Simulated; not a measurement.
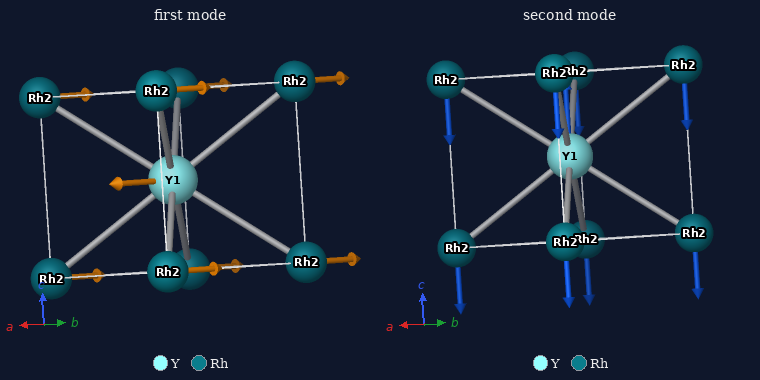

The system is YRh (Pm-3m, No. 221; 2 atoms in the cell); the picture shows the reference structure; its two panels give the patterns of the first and the second mode as arrows. The energy is mapped over two normal modes frozen in (zone-centre modes of the 2-atom cell of this scan). First axis: amplitude of mode 4 (146 cm⁻¹), largest displacement. Second axis: amplitude of mode 6 (146 cm⁻¹), largest displacement. Nothing is relaxed (the cell and all other modes fixed). The grid has 7 × 7 points; 10 points were computed and 39 follow by symmetry. Points are written as (first, second). All energies are given in eV per cell relative to the lowest grid point. Level of theory: DFT PBEsol, scalar-relativistic, plane waves, PAW. Settings: cutoff 420 eV, k-mesh 14×14×14, gaussian smearing 0.15 eV, no spin polarisation.

Its coordinates:

```xyz
2
Lattice="3.3834 0.0000 0.0000 0.0000 3.3834 0.0000 0.0000 0.0000 3.3834" Properties=species:S:1:pos:R:3 pbc="T T T"
Y     1.6917    1.6917    1.6917
Rh    0.0000    0.0000    0.0000
```

The input of one point:

```yaml
crystal:
  lattice:
    - [3.3833961201, 0.0, 0.0]
    - [0.0, 3.3833961201, 0.0]
    - [0.0, 0.0, 3.3833961201]
  atoms:
    - { symbol: "Y", position: [0.5, 0.5, 0.5] }
    - { symbol: Rh, position: [0.0, 0.0, 0.0] }
basis:
  ecutwfc: 420
kpoints:
  mp_grid: { grid: [14, 14, 14] }
hamiltonian:
  xc: pbesol
scf:
  occupations: { method: gaussian, width: 0.15 }
output:
  forces: true
  stress: true
  eigenvalues: true
  write_density: true
  write_potential: true
  elf: true
  volumetric_format: npy
```

Range: amplitude of mode 4 (146 cm⁻¹), largest displacement from −0.215 to 0.215 Å; amplitude of mode 6 (146 cm⁻¹), largest displacement from −0.215 to 0.215 Å.

Q: What will the energy surface look like?

A: The lowest grid point is at (0.000 Å, 0.000 Å). It is the only kind of minimum in the scanned range. The highest grid point, (−0.215 Å, −0.215 Å), lies 0.715 eV above the lowest.

| second ↓, first → | −0.215 | −0.143 | −0.072 | 0.000 | 0.072 | 0.143 | 0.215 |
| --- | --- | --- | --- | --- | --- | --- | --- |
| 0.215 | 0.715 | 0.488 | 0.350 | 0.305 | 0.350 | 0.488 | 0.715 |
| 0.143 | 0.488 | 0.293 | 0.175 | 0.135 | 0.175 | 0.293 | 0.488 |
| 0.072 | 0.350 | 0.175 | 0.069 | 0.034 | 0.069 | 0.175 | 0.350 |
| 0.000 | 0.305 | 0.135 | 0.034 | 0.000 | 0.034 | 0.135 | 0.305 |
| −0.072 | 0.350 | 0.175 | 0.069 | 0.034 | 0.069 | 0.175 | 0.350 |
| −0.143 | 0.488 | 0.293 | 0.175 | 0.135 | 0.175 | 0.293 | 0.488 |
| −0.215 | 0.715 | 0.488 | 0.350 | 0.305 | 0.350 | 0.488 | 0.715 |

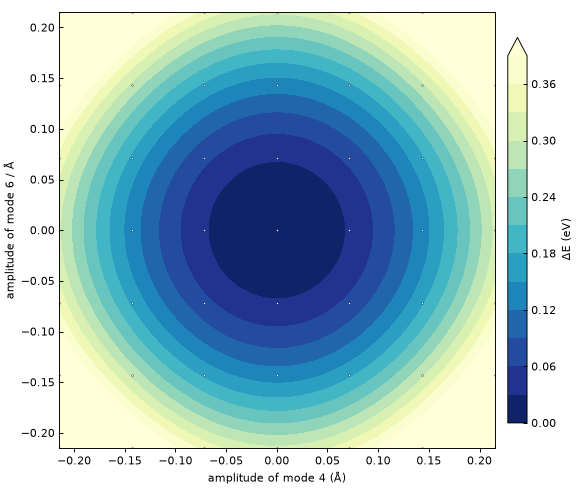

In the figure: filled contours, dots at the grid points, one colour for all values above the top of the scale. Between grid points the surface is interpolated.

The whole map (10 points run) took 4.8 min on 1 thread of Intel(R) Xeon(R) Platinum 8175M CPU @ 2.50GHz (Skylake/Cascade Lake), with other jobs on the host.
